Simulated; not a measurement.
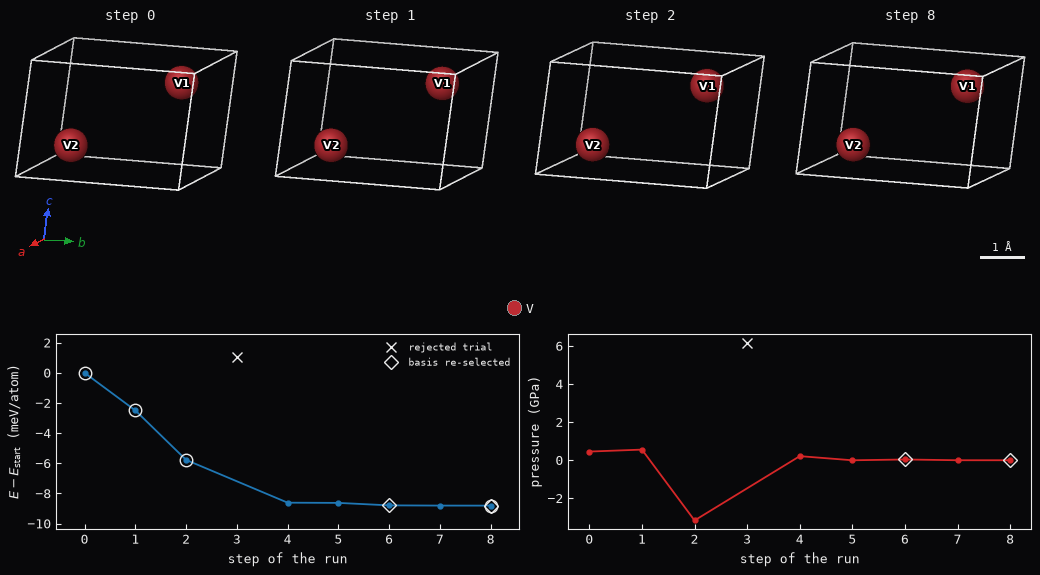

Frames of a relaxation of crystalline V (a generated structure, set up in P2_1/m), marked on the history of the run. Style: ball-and-stick. Shown: the cell of the calculation, slightly off an axis.

Case: Sb → V on all its sites, cell and atoms relaxed.

Computed with DFT PBE, scalar-relativistic, plane waves, PAW.

Input file:
```yaml
crystal:
  lattice:
    - [2.6081731052, 0.0, -0.4024923871]
    - [0.0, 4.0198177994, 0.0]
    - [-0.5978058454, 0.0, 2.6536898532]
  atoms:
    - { symbol: V, position: [1.2505473314, 0.75, 0.7496177857] }
    - { symbol: V, position: [-0.2505473314, 0.25, 0.2503822143] }
basis:
  ecutwfc: 420
kpoints:
  mp_grid: { grid: [16, 10, 16] }
hamiltonian:
  xc: pbe
scf:
  occupations: { method: gaussian, width: 0.1 }
output:
  forces: true
  stress: true
  eigenvalues: true
relax:
  adjacent_minimum: "off"
  f_tol: 0.01
  max_steps: 60
  cell: { stress_tol: 0.1 }
```

Command:
```bash
dft run input.yaml --threads 1 --pin off --max-ram 1331MiB --backend cpu --events-out ev --progress --plain --runs-dir out
```

What happens along the run?

Answer. No atom moves by more than 0.005 Å relative to the cell. The drawn cell changes as follows: a 2.639 → 2.599 Å (−1.5 %), b 4.020 → 4.233 Å (+5.3 %), c 2.720 → 2.599 Å (−4.5 %), β 111.5° → 109.6°; the volume changes by +0.3 %. Near-neighbour distances that change, for instance: V1–V1 2.720 → 2.599 Å, V1–V2 2.513 → 2.593 Å, V1–V1 (another image) 2.639 → 2.599 Å, V1–V1 (another image) 3.018 → 2.996 Å. The space group (tolerance 0.01 Å) goes from C2/m (No. 12) to Im-3m (No. 229). Over 5 accepted moves (8 points after the start) the energy falls by 8.8 meV per atom. The largest force component goes from 0.0055 to 0.00027 eV/Å. The pressure goes from 0.45 to 0.00 GPa. The line search rejected the trial step at point 3 of the run, counted from 0. At 2 points the geometry stayed and the basis and grid were re-selected for the new cell (energy shift of 0.2 meV per atom at most each time). The run took of the order of 3 core-minutes on a shared host. Energy changes below include the shifts from bases selected anew. From step 0 to 1: energy −2.5 meV per atom. From step 1 to 2: volume +2.1 %, energy −3.3 meV per atom. From step 2 to 8: volume −1.8 %, energy −3.0 meV per atom.

```
step  E − E(0), meV/atom  largest force component, eV/Å  pressure, GPa  volume, Å³/atom                      note
   0                0.00                         0.0055           0.45           13.428                          
   1               -2.49                         0.0036           0.56           13.419                          
   2               -5.77                         0.0186          -3.16           13.706                          
   3                1.02                         0.0058           6.18           13.029                  rejected
   4               -8.61                         0.0025           0.21           13.446                          
   5               -8.63                         0.0007           0.00           13.462                          
   6               -8.79                         0.0007           0.04           13.462  same geometry, new basis
   7               -8.80                         0.0003           0.00           13.465                          
   8               -8.81                         0.0003           0.00           13.465  same geometry, new basis
```
